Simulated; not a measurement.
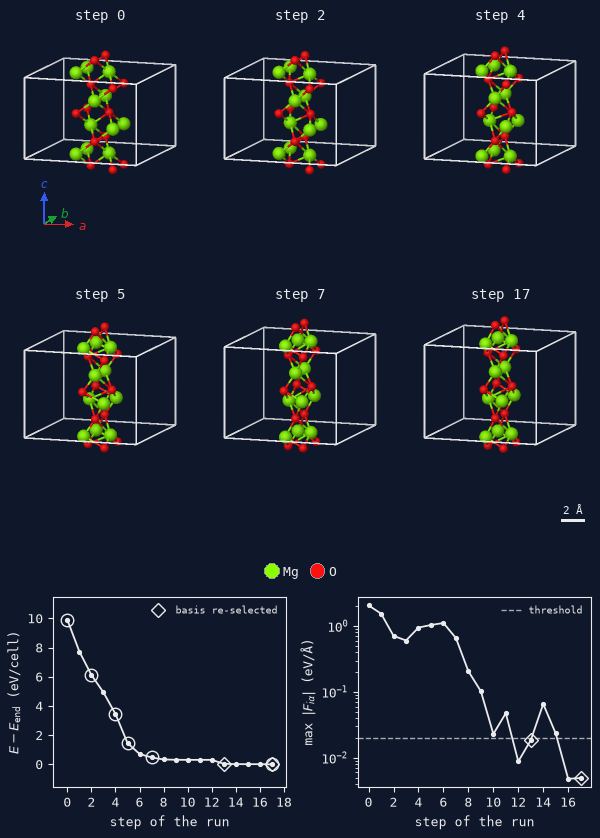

Frames of a relaxation of a wire of composition MgO, marked on the history of the run. Style: ball-and-stick. Shown: the cell of the calculation, with the vacuum cut short, slightly off an axis.

Case: wire along [1 1 1], 16 atoms a period.

Computed with DFT PBEsol, scalar-relativistic, plane waves, PAW.

The input:
```yaml
crystal:
  lattice:
    - [12.4, 0.0, 0.0]
    - [0.0, 12.3, 0.0]
    - [0.0, 0.0, 7.2993106077]
  atoms:
    - { symbol: Mg, position: [0.5693735488, 0.5, 0.0] }
    - { symbol: O, position: [0.4306264512, 0.5, 0.8333333333] }
    - { symbol: Mg, position: [0.4306264512, 0.5, 0.3333333333] }
    - { symbol: O, position: [0.5693735488, 0.5, 0.5] }
    - { symbol: Mg, position: [0.3612529025, 0.3788645904, 0.0] }
    - { symbol: Mg, position: [0.6387470975, 0.3788645904, 0.3333333333] }
    - { symbol: Mg, position: [0.5, 0.6211354096, 0.6666666667] }
    - { symbol: O, position: [0.5, 0.3788645904, 0.1666666667] }
    - { symbol: O, position: [0.3612529025, 0.6211354096, 0.5] }
    - { symbol: O, position: [0.6387470975, 0.6211354096, 0.8333333333] }
    - { symbol: Mg, position: [0.3612529025, 0.6211354096, 0.0] }
    - { symbol: Mg, position: [0.6387470975, 0.6211354096, 0.3333333333] }
    - { symbol: Mg, position: [0.5, 0.3788645904, 0.6666666667] }
    - { symbol: O, position: [0.5, 0.6211354096, 0.1666666667] }
    - { symbol: O, position: [0.3612529025, 0.3788645904, 0.5] }
    - { symbol: O, position: [0.6387470975, 0.3788645904, 0.8333333333] }
basis:
  ecutwfc: 420
kpoints:
  mp_grid: { grid: [1, 1, 5] }
hamiltonian:
  xc: pbesol
scf:
  occupations: { method: gaussian, width: 0.05 }
output:
  forces: true
  stress: true
  eigenvalues: true
  populations: true
  write_density: true
  write_potential: true
  elf: true
  volumetric_format: npy
relax:
  adjacent_minimum: "off"
  f_tol: 0.02
  max_steps: 45
  cell: { fix: [a, b, alpha, beta, gamma], stress_tol: 0.03 }
```

Launched with:
```bash
dft run input.yaml --threads 4 --pin off --max-ram 11264MiB --backend cpu --events-out ev --progress --plain --runs-dir out
```

### What happens along the run?

Over 15 accepted moves (17 points after the start) the energy falls by 9.903 eV per cell of the calculation. Largest force component: 2.1 eV/Å at the start, 0.0049 eV/Å at the end. The SCF was repeated twice at an unchanged geometry on a basis and grid sized afresh for the cell, which shifted the energy by 0.269 eV per cell of the calculation at most. The largest moves relative to the centre of the atoms, 1.01 Å, are those of Mg5, Mg6, Mg11 and Mg12. Largest moves by element: Mg 1.01 Å, O 0.85 Å. Along the periodic axis the drawn cell goes c 7.299 → 8.357 Å (+14.5 %). Near-neighbour distances that change, for instance: Mg5–O16 3.650 → 1.927 Å, Mg1–Mg11 2.980 → 2.476 Å, Mg7–Mg13 2.980 → 2.516 Å, Mg1–O2 2.107 → 2.519 Å. New near contacts form, among them: Mg5–O16 (3.65 → 1.93 Å), Mg6–O15 (3.65 → 1.93 Å), O10–Mg11 (3.65 → 1.93 Å), O9–Mg12 (3.65 → 1.93 Å). Bond angles that change, for instance: Mg5–O2–Mg7 180.0° → 135.6°, O8–Mg3–O9 180.0° → 142.1°, Mg1–O8–Mg6 90.0° → 121.8°. Energy changes below include the shifts from bases selected anew. From step 0 to 2: Mg and O atoms move most (0.30 Å), energy −3.778 eV per cell of the calculation. From step 2 to 4: Mg atoms move most (0.40 Å), energy −2.675 eV per cell of the calculation. From step 4 to 5: Mg atoms move most (0.20 Å), energy −1.990 eV per cell of the calculation. From step 5 to 7: Mg atoms move most (0.25 Å), energy −0.990 eV per cell of the calculation. From step 7 to 17: Mg atoms move most (0.14 Å), energy −0.470 eV per cell of the calculation.

Run time: the PBEsol cell relaxation behind this (16 atoms in its input) took 2.1 min of wall time on 4 threads of Arm Neoverse V2, with a peak memory of 1.8 GiB. The host was shared with other jobs. The program was a development build.
